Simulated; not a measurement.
Geometry relaxation of W$_{8}$BS$_{16}$ (charge +2) (part 4 of 4)

The same run, continued: W$_{8}$BS$_{16}$ (defect cell, 25 atoms in the cell, total charge +2); DFT PBE+D3(BJ), scalar-relativistic, plane waves, PAW, spin-polarised; cutoff 420 eV, 3×3×2 k-mesh, Gaussian smearing of 0.01 eV, collinear spins. The structure derives from a Materials Project entry. It belongs to a series of runs on one base structure; here: B interstitial, charge +2, atoms relaxed at the host's cell.

**Trajectory as extended XYZ, continued**
```
25
Lattice="6.3082 -0.0000 0.0000 -3.1541 -5.4631 0.0000 0.0000 0.0000 -12.1445" Properties=species:S:1:pos:R:3:forces:R:3 step=6 energy=-97718.30970
W     4.7146   -0.9138   -2.9855   -0.0091  -0.0027  -0.0012
W     1.5596   -0.9137   -2.9852    0.0076  -0.0022  -0.0041
W     3.1371   -3.6457   -2.9853   -0.0001   0.0065  -0.0040
W    -0.0169   -3.6452   -2.9844   -0.0019  -0.0015  -0.0054
W    -0.0196   -1.9092   -9.0192    0.0007   0.0110   0.0213
W     3.1344   -1.8250   -9.0025    0.0022   0.0002  -0.0085
W    -1.5229   -4.5154   -9.0198    0.0072  -0.0096   0.0213
W     1.4833   -4.5148   -9.0193   -0.0008  -0.0167   0.0119
S     4.6983   -0.9207  -10.7491    0.0070   0.0127  -0.0279
S     1.5700   -0.9209  -10.7479   -0.0024   0.0084  -0.0427
S     3.1342   -3.6317  -10.7488   -0.0013  -0.0072  -0.0311
S    -0.0198   -3.6450  -10.6559   -0.0020   0.0036  -0.0029
S    -0.0169   -1.8252   -4.5548   -0.0011   0.0043   0.0017
S     3.1369   -1.8243   -4.5551    0.0011  -0.0004   0.0033
S    -1.5933   -4.5556   -4.5547   -0.0045  -0.0016   0.0021
S     1.5593   -4.5555   -4.5547    0.0040  -0.0023   0.0001
S     4.7094   -0.9161   -7.4521    0.0124   0.0083   0.0130
S     1.5595   -0.9160   -7.4523   -0.0148   0.0059   0.0190
S     3.1348   -3.6435   -7.4534   -0.0032  -0.0101   0.0129
S    -0.0203   -3.6451   -7.3675    0.0017   0.0061  -0.0002
S    -0.0172   -1.8261   -1.4156    0.0016   0.0024   0.0023
S     3.1372   -1.8242   -1.4182   -0.0014  -0.0002   0.0010
S    -1.5926   -4.5549   -1.4158   -0.0046  -0.0021   0.0040
S     1.5587   -4.5552   -1.4157    0.0036   0.0001   0.0016
B    -0.0198   -0.0049  -10.4648   -0.0020  -0.0129   0.0124
25
Lattice="6.3082 -0.0000 0.0000 -3.1541 -5.4631 0.0000 0.0000 0.0000 -12.1445" Properties=species:S:1:pos:R:3:forces:R:3 step=7 energy=-97718.31010
W     4.7142   -0.9128   -2.9858   -0.0083  -0.0029  -0.0011
W     1.5594   -0.9127   -2.9856    0.0076  -0.0031  -0.0033
W     3.1368   -3.6446   -2.9860   -0.0004   0.0033  -0.0020
W    -0.0173   -3.6443   -2.9852   -0.0013   0.0019  -0.0031
W    -0.0191   -1.9066   -9.0168   -0.0035  -0.0242   0.0156
W     3.1347   -1.8264   -9.0029    0.0022  -0.0005  -0.0132
W    -1.5213   -4.5195   -9.0188    0.0084   0.0035   0.0005
W     1.4821   -4.5187   -9.0187   -0.0077  -0.0064  -0.0042
S     4.6971   -0.9187  -10.7503   -0.0025   0.0090  -0.0182
S     1.5724   -0.9193  -10.7493    0.0069   0.0061  -0.0319
S     3.1339   -3.6332  -10.7498    0.0026  -0.0340   0.0000
S    -0.0200   -3.6418  -10.6530    0.0015  -0.0011  -0.0066
S    -0.0172   -1.8240   -4.5552   -0.0007   0.0026   0.0002
S     3.1367   -1.8232   -4.5553    0.0003   0.0007   0.0010
S    -1.5938   -4.5547   -4.5552   -0.0025  -0.0017   0.0012
S     1.5593   -4.5547   -4.5553    0.0018  -0.0020  -0.0001
S     4.7084   -0.9174   -7.4505    0.0212   0.0011   0.0199
S     1.5610   -0.9174   -7.4503   -0.0203  -0.0011   0.0244
S     3.1347   -3.6457   -7.4545   -0.0005   0.0017   0.0047
S    -0.0201   -3.6448   -7.3671    0.0037   0.0245   0.0013
S    -0.0175   -1.8254   -1.4163    0.0013   0.0018   0.0048
S     3.1369   -1.8232   -1.4185   -0.0014   0.0038  -0.0008
S    -1.5930   -4.5536   -1.4164   -0.0050  -0.0035   0.0057
S     1.5584   -4.5539   -1.4165    0.0049  -0.0020   0.0042
B    -0.0189   -0.0107  -10.4641   -0.0080   0.0225   0.0009
25
Lattice="6.3082 -0.0000 0.0000 -3.1541 -5.4631 0.0000 0.0000 0.0000 -12.1445" Properties=species:S:1:pos:R:3:forces:R:3 step=8 energy=-97718.31022
W     4.7123   -0.9130   -2.9852    0.0008   0.0015   0.0000
W     1.5581   -0.9129   -2.9852   -0.0003   0.0008   0.0003
W     3.1352   -3.6443   -2.9856   -0.0004  -0.0031   0.0011
W    -0.0190   -3.6444   -2.9848    0.0007   0.0006   0.0009
W    -0.0176   -1.9062   -9.0170   -0.0031  -0.0199   0.0016
W     3.1360   -1.8253   -9.0038    0.0007  -0.0025  -0.0049
W    -1.5177   -4.5210   -9.0186   -0.0182   0.0190  -0.0099
W     1.4817   -4.5207   -9.0190    0.0125   0.0189  -0.0070
S     4.6978   -0.9168  -10.7529   -0.0057  -0.0115   0.0018
S     1.5747   -0.9174  -10.7531    0.0071  -0.0098   0.0008
S     3.1353   -3.6349  -10.7497    0.0037  -0.0220   0.0142
S    -0.0185   -3.6405  -10.6540    0.0023  -0.0069   0.0048
S    -0.0189   -1.8238   -4.5545    0.0003  -0.0007   0.0000
S     3.1352   -1.8233   -4.5551   -0.0003   0.0006  -0.0004
S    -1.5956   -4.5549   -4.5547    0.0006  -0.0001  -0.0009
S     1.5578   -4.5549   -4.5547   -0.0007   0.0001  -0.0007
S     4.7106   -0.9180   -7.4494    0.0041  -0.0025   0.0022
S     1.5616   -0.9179   -7.4489   -0.0021  -0.0029   0.0010
S     3.1359   -3.6459   -7.4564    0.0016  -0.0001   0.0013
S    -0.0182   -3.6429   -7.3669    0.0012   0.0065  -0.0020
S    -0.0189   -1.8254   -1.4158   -0.0001  -0.0003   0.0017
S     3.1352   -1.8231   -1.4177    0.0000   0.0018  -0.0028
S    -1.5950   -4.5539   -1.4159    0.0004  -0.0008   0.0004
S     1.5571   -4.5538   -1.4159    0.0003  -0.0012   0.0011
B    -0.0173   -0.0124  -10.4629   -0.0052   0.0346  -0.0044
25
Lattice="6.3082 -0.0000 0.0000 -3.1541 -5.4631 0.0000 0.0000 0.0000 -12.1445" Properties=species:S:1:pos:R:3:forces:R:3 step=9 energy=-97718.31017 accepted=F
W     4.7115   -0.9140   -2.9850    0.0058   0.0020   0.0005
W     1.5577   -0.9140   -2.9851   -0.0053   0.0017   0.0019
W     3.1346   -3.6453   -2.9853    0.0000  -0.0046   0.0000
W    -0.0196   -3.6454   -2.9843    0.0014   0.0010   0.0037
W    -0.0172   -1.9078   -9.0184   -0.0005   0.0193   0.0005
W     3.1366   -1.8239   -9.0037   -0.0015  -0.0029  -0.0008
W    -1.5186   -4.5177   -9.0187    0.0038  -0.0228  -0.0053
W     1.4838   -4.5177   -9.0190   -0.0072  -0.0180  -0.0009
S     4.6995   -0.9177  -10.7530   -0.0022   0.0031   0.0134
S     1.5736   -0.9182  -10.7539    0.0015   0.0068   0.0211
S     3.1363   -3.6346  -10.7497    0.0011   0.0315  -0.0058
S    -0.0176   -3.6430  -10.6555    0.0001   0.0086   0.0106
S    -0.0196   -1.8248   -4.5542    0.0006  -0.0019   0.0007
S     3.1346   -1.8243   -4.5551   -0.0003   0.0003   0.0010
S    -1.5962   -4.5558   -4.5544    0.0017   0.0008  -0.0003
S     1.5571   -4.5558   -4.5543   -0.0012   0.0011   0.0005
S     4.7127   -0.9167   -7.4499   -0.0058  -0.0004  -0.0099
S     1.5607   -0.9166   -7.4494    0.0060   0.0001  -0.0141
S     3.1366   -3.6439   -7.4546    0.0006   0.0067  -0.0063
S    -0.0174   -3.6424   -7.3671   -0.0012   0.0041   0.0002
S    -0.0195   -1.8260   -1.4154   -0.0008  -0.0032  -0.0025
S     3.1345   -1.8241   -1.4176    0.0010  -0.0001  -0.0006
S    -1.5957   -4.5552   -1.4154    0.0023   0.0031  -0.0039
S     1.5566   -4.5551   -1.4154   -0.0020   0.0020  -0.0028
B    -0.0173   -0.0076  -10.4631    0.0020  -0.0382  -0.0009
25
Lattice="6.3082 -0.0000 0.0000 -3.1541 -5.4631 0.0000 0.0000 0.0000 -12.1445" Properties=species:S:1:pos:R:3:forces:R:3 step=10 energy=-97718.31032
W     4.7128   -0.9129   -2.9853   -0.0013  -0.0009   0.0000
W     1.5584   -0.9129   -2.9852    0.0012  -0.0006  -0.0001
W     3.1356   -3.6446   -2.9856    0.0002   0.0009  -0.0002
W    -0.0185   -3.6445   -2.9846   -0.0002   0.0003  -0.0001
W    -0.0182   -1.9071   -9.0175   -0.0011  -0.0023   0.0026
W     3.1357   -1.8254   -9.0037   -0.0001   0.0007  -0.0005
W    -1.5194   -4.5197   -9.0187    0.0014  -0.0022  -0.0024
W     1.4825   -4.5194   -9.0189   -0.0026  -0.0033  -0.0012
S     4.6977   -0.9180  -10.7524    0.0000   0.0018   0.0003
S     1.5737   -0.9184  -10.7524    0.0007   0.0028  -0.0005
S     3.1353   -3.6350  -10.7497    0.0016  -0.0001  -0.0010
S    -0.0187   -3.6420  -10.6539    0.0008   0.0007  -0.0005
S    -0.0185   -1.8240   -4.5546    0.0000   0.0001   0.0004
S     3.1356   -1.8234   -4.5550    0.0000   0.0000  -0.0003
S    -1.5951   -4.5549   -4.5547   -0.0003  -0.0001   0.0001
S     1.5581   -4.5549   -4.5547    0.0003  -0.0001   0.0002
S     4.7108   -0.9177   -7.4498    0.0010   0.0010   0.0008
S     1.5607   -0.9177   -7.4496   -0.0007   0.0005   0.0008
S     3.1357   -3.6451   -7.4552   -0.0002   0.0009  -0.0007
S    -0.0186   -3.6428   -7.3672    0.0010   0.0026   0.0004
S    -0.0185   -1.8254   -1.4156    0.0001  -0.0002   0.0003
S     3.1356   -1.8231   -1.4181    0.0000   0.0003   0.0004
S    -1.5945   -4.5540   -1.4158   -0.0003  -0.0001   0.0004
S     1.5576   -4.5541   -1.4158    0.0003   0.0001   0.0001
B    -0.0181   -0.0105  -10.4639   -0.0017  -0.0025   0.0006
25
Lattice="6.3082 -0.0000 0.0000 -3.1541 -5.4631 0.0000 0.0000 0.0000 -12.1445" Properties=species:S:1:pos:R:3:forces:R:3 step=11 energy=-97718.31032
W     4.7128   -0.9133   -2.9849    0.0003   0.0002   0.0002
W     1.5585   -0.9133   -2.9849   -0.0004   0.0001   0.0001
W     3.1357   -3.6449   -2.9853   -0.0001  -0.0004   0.0002
W    -0.0184   -3.6448   -2.9843    0.0001   0.0003   0.0002
W    -0.0184   -1.9068   -9.0177   -0.0008  -0.0010   0.0008
W     3.1356   -1.8250   -9.0040    0.0000  -0.0001  -0.0001
W    -1.5193   -4.5195   -9.0191   -0.0002  -0.0005  -0.0014
W     1.4823   -4.5193   -9.0192   -0.0009  -0.0008  -0.0002
S     4.6975   -0.9176  -10.7527   -0.0002   0.0001   0.0008
S     1.5737   -0.9179  -10.7528    0.0011   0.0008   0.0007
S     3.1354   -3.6348  -10.7500    0.0012  -0.0004   0.0006
S    -0.0187   -3.6416  -10.6542    0.0006   0.0002   0.0003
S    -0.0184   -1.8243   -4.5542    0.0000  -0.0001  -0.0003
S     3.1357   -1.8237   -4.5548    0.0000   0.0001  -0.0002
S    -1.5950   -4.5552   -4.5544    0.0001   0.0001  -0.0003
S     1.5582   -4.5552   -4.5544   -0.0001   0.0001  -0.0003
S     4.7107   -0.9174   -7.4499    0.0003  -0.0001   0.0004
S     1.5606   -0.9174   -7.4498    0.0000  -0.0003   0.0001
S     3.1356   -3.6448   -7.4557    0.0000   0.0006  -0.0003
S    -0.0186   -3.6424   -7.3674    0.0005   0.0013   0.0002
S    -0.0184   -1.8257   -1.4153    0.0000  -0.0001  -0.0002
S     3.1357   -1.8234   -1.4177    0.0001   0.0002  -0.0005
S    -1.5945   -4.5543   -1.4155    0.0001   0.0000  -0.0004
S     1.5576   -4.5544   -1.4155   -0.0001   0.0000  -0.0003
B    -0.0183   -0.0104  -10.4639   -0.0014  -0.0002   0.0001
25
Lattice="6.3082 -0.0000 0.0000 -3.1541 -5.4631 0.0000 0.0000 0.0000 -12.1445" Properties=species:S:1:pos:R:3:forces:R:3 step=12 energy=-97718.31032
W     4.7127   -0.9133   -2.9854    0.0008   0.0005  -0.0002
W     1.5585   -0.9132   -2.9854   -0.0008   0.0004  -0.0001
W     3.1356   -3.6448   -2.9858   -0.0001  -0.0006  -0.0001
W    -0.0185   -3.6447   -2.9848    0.0002  -0.0001  -0.0002
W    -0.0184   -1.9069   -9.0171   -0.0003   0.0006  -0.0013
W     3.1357   -1.8250   -9.0036   -0.0001  -0.0003   0.0007
W    -1.5191   -4.5196   -9.0187   -0.0012   0.0007  -0.0007
W     1.4823   -4.5195   -9.0188    0.0005   0.0011   0.0002
S     4.6975   -0.9176  -10.7523    0.0000  -0.0010   0.0003
S     1.5739   -0.9178  -10.7524    0.0008  -0.0006   0.0009
S     3.1356   -3.6350  -10.7495    0.0006   0.0002   0.0005
S    -0.0185   -3.6415  -10.6538    0.0003  -0.0001  -0.0001
S    -0.0185   -1.8242   -4.5547    0.0000  -0.0002   0.0002
S     3.1356   -1.8236   -4.5553    0.0000   0.0000   0.0007
S    -1.5951   -4.5552   -4.5549    0.0003   0.0001   0.0004
S     1.5581   -4.5552   -4.5549   -0.0003   0.0002   0.0003
S     4.7108   -0.9174   -7.4494   -0.0005  -0.0005  -0.0008
S     1.5606   -0.9174   -7.4493    0.0006  -0.0005  -0.0012
S     3.1357   -3.6449   -7.4554    0.0000   0.0000  -0.0004
S    -0.0184   -3.6423   -7.3669    0.0001  -0.0005  -0.0005
S    -0.0185   -1.8257   -1.4159   -0.0001   0.0001   0.0005
S     3.1356   -1.8234   -1.4182    0.0001  -0.0001   0.0003
S    -1.5946   -4.5543   -1.4160    0.0002   0.0000   0.0004
S     1.5576   -4.5543   -1.4160   -0.0002   0.0000   0.0005
B    -0.0183   -0.0106  -10.4633   -0.0008   0.0007  -0.0004
```

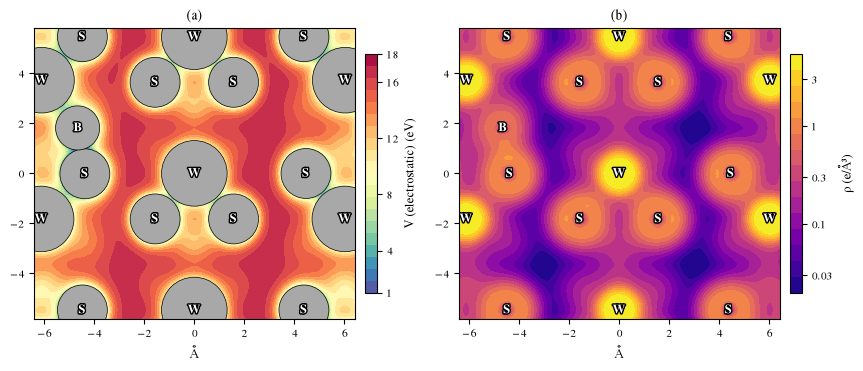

Fig. 1: (a) electrostatic potential (local pseudopotential plus Hartree) felt by an electron; (b) valence charge density (pseudo) on the (110) plane of the calculation cell. Grey discs, where drawn, cover atomic cores. B–S (1.86 Å): ρ is about 1 e/Å³ halfway. W–S (2.40 Å): ρ is about 0.63 e/Å³ halfway. W–S (2.51 Å): the density is about 0.47 e/Å³ at the midpoint. Away from the nuclei the density in this plane falls to 0.02 e/Å³ at its lowest. Outside the cores the potential energy rises away from the atoms and is highest about 2.2 Å from the nearest atoms; outside the discs it spans about 16 eV, and its zero is arbitrary. In a PAW calculation such maps are meaningful between the atoms, not at the nuclei.

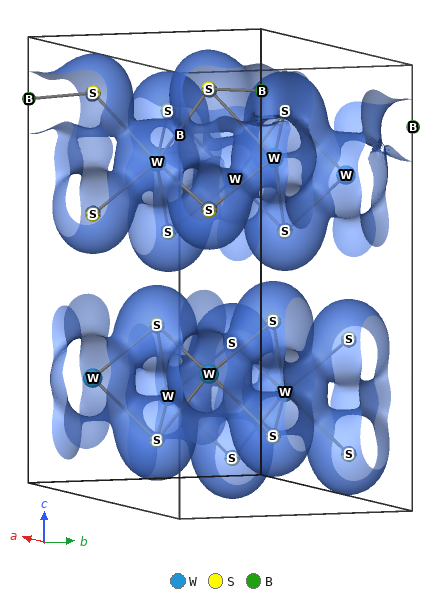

Fig. 2: Isosurface of the valence charge density (pseudo) at 0.4 e/Å³ (blue), seen at an oblique angle. Sticks mark near contacts. The outline is the calculation cell. At this value the density is joined into sheets; it holds about 80 % of the electrons treated as valence (semicore included). On the grid the lowest density along these lines, outside the cores, is 0.9 e/Å³ (B–S, 1.86 Å), 0.65 e/Å³ (W–S, 2.38 Å), 0.6 e/Å³ (W–S, 2.44 Å) and 0.47 e/Å³ (W–S, 2.51 Å).

**Summary**

| quantity | value |
| --- | --- |
| outcome | converged |
| electrons treated | 209 |
| free energy | −97718.3103 eV |
| Fermi energy | 12.226 eV |
| gap on the k-point mesh | none (metallic) |
| net moment of the cell | 0.49 μB |
| integrated absolute moment | 0.53 μB |
| final volume | 418.53 Å³ |
| largest force (length of the vector) at the end | 0.002 eV/Å |
| hardware | 4 threads of Oxide Virtual Turin-like (Zen 5), 32 GiB of memory available, shared host |
| wall time | 11 min (CPU time 41 min) |
| peak memory | 1.8 GiB |

**Notes**

The cell is charged and computed with a neutralising background, so its energy and pressure depend on the cell and aren't those of a real crystal. Spin–orbit coupling is left out, which matters for W.
